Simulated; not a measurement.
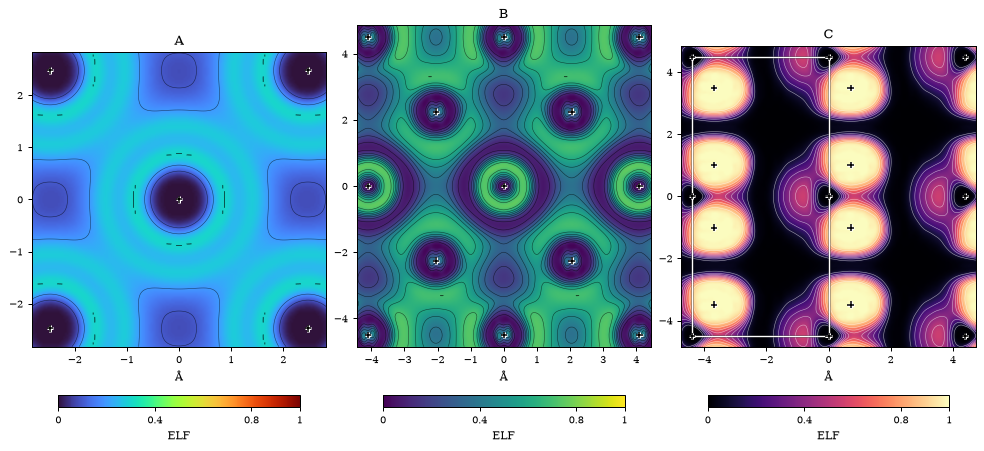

The ELF of 3 systems, each on a plane through atoms (crosses mark nuclei in the plane).

Method: DFT PBE, scalar-relativistic, plane waves, PAW.

System 1: ScAl3, the (010) plane of the conventional cell. Space group I4/mmm; a structure from a database of computed crystals, not necessarily the ambient phase; changed on purpose from its base cell (volume × 1.06, shape and atoms relaxed); computed pressure about −4 GPa in this cell.

```
CELL_PARAMETERS angstrom
4.09859 0.00000 0.00000
0.00000 4.09859 0.00000
0.00000 0.00000 9.00646
ATOMIC_POSITIONS crystal
Sc 0.00000 0.00000 0.00000
Sc 0.50000 0.50000 0.50000
Al 0.00000 0.50000 0.25000
Al 0.50000 0.00000 0.75000
Al 0.50000 0.00000 0.25000
Al 0.00000 0.50000 0.75000
Al 0.00000 0.00000 0.50000
Al 0.50000 0.50000 0.00000
```

System 2: RbBH4, the (110) plane of the conventional cell. Space group C222; changed on purpose from its base cell (volume × 1.06, shape and atoms relaxed).

System 3: In, the (001) plane of the standardised cell. Space group I4/mmm; changed on purpose from its base cell (volume × 1.10, shape and atoms relaxed); computed pressure about −3 GPa in this cell; computed without spin polarisation.

```
In
1.0
     3.49963    3.49963    0.00000
    -3.49963    3.49963    0.00000
     0.00000    0.00000    4.93895
In
4
Direct
  0.00000 0.00000 0.00000
  0.00000 0.50000 0.50000
  0.50000 0.50000 0.00000
  0.50000 0.00000 0.50000
```

> Match each panel to its system.

Panel A is system 3, In: the plane holds In. In–In (3.50 Å): the ELF is about 0.25 at the midpoint: no localised pair shows between them. Panel B is system 1, ScAl3: the plane holds Sc and Al. Sc–Al (3.04 Å): the ELF peaks at about 0.65 in the valence shell of Al, 1.1 Å from its nucleus, and is about 0.35 at the midpoint. Panel C is system 2, RbBH4: the plane holds B and H. B–H (1.23 Å): the ELF climbs to about 1 towards the hydrogen, as it does in any bond to H; a covalent bond by its length.

Run times: 3 timed runs behind this (PBE fixed-volume relaxation) took 21 to 37 s of wall time each, on one thread of Arm Neoverse V1 or Arm Neoverse V2. Launch command: `dft run input.yaml --threads 1 --pin off --max-ram 2560MiB --backend cpu --events-out ev --progress --plain --runs-dir out`. The hosts were shared, so the times are rough. The program was a development build.
